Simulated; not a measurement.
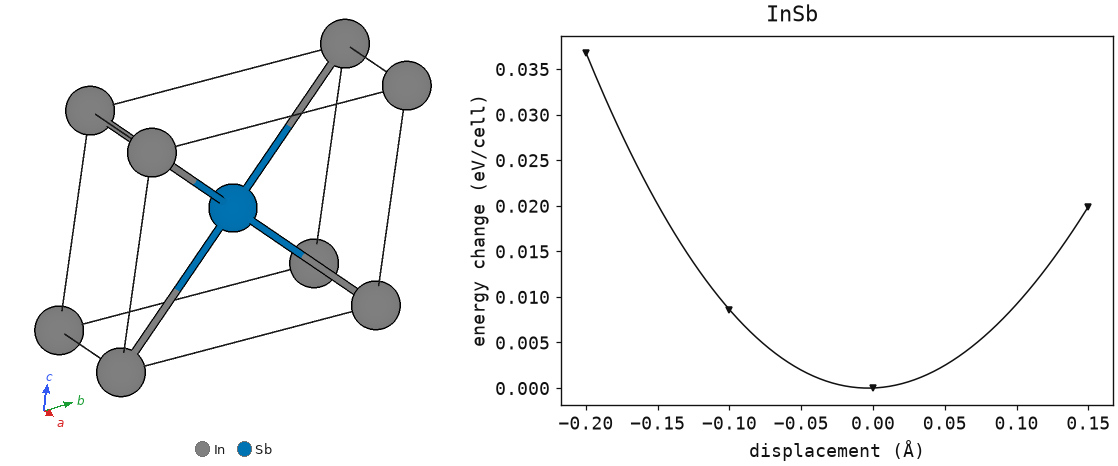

The plot gives the computed energy change against displacement for InSb, space group Fm-3m (No. 225). The cell is drawn beside the plot.

The given structure:
```
CELL_PARAMETERS angstrom
0.00000 3.07351 3.07351
3.07351 0.00000 3.07351
3.07351 3.07351 0.00000
ATOMIC_POSITIONS crystal
In 0.00000 0.00000 0.00000
Sb 0.50000 0.50000 0.50000
```

Method: all atoms of one element of a crystal moved along a line, all else fixed, by plane-wave density functional theory with PAW datasets, free energies less that of the undisturbed cell, pressure positive in compression; scalar-relativistic. Level: LDA, no spin polarisation.

- wave cutoff: 420 eV
- k mesh: 14×14×14
- occupations: Gaussian
- smearing width: 0.15 eV
- k shift: (0, 0, 0) (mesh steps)
- start: as given
- moved element: In
- direction: (0, 0, −1) (Cartesian unit vector)

From this curve and the settings, what does the calculation give for the force along the direction (sum over moved atoms) and pressure at the same points?

The force along the direction (sum over moved atoms) falls from 0.4012 eV/Å at displacement −0.20 Å to −0.2788 eV/Å at 0.15 Å, and changes sign near 0.00 Å. The pressure goes from −3.518 GPa at displacement −0.20 Å to −3.784 GPa at 0.15 Å, not monotonically, with a low of −4.113 GPa at 0.00 Å.

```
displacement (Å)  force along the direction (sum over moved atoms) (eV/Å)  pressure (GPa)
           -0.20                                                   0.4012          -3.518
           -0.10                                                   0.1756          -3.968
            0.00                                                   0.0000          -4.113
            0.15                                                  -0.2788          -3.784
```

Limits of the calculation: reference crystal is not relaxed.

Cost: 4 of the runs behind this (LDA single point; inputs of 2 atoms) needed 5.4 to 22 s of wall time each, on one thread (processor not recorded). The program was a development build.
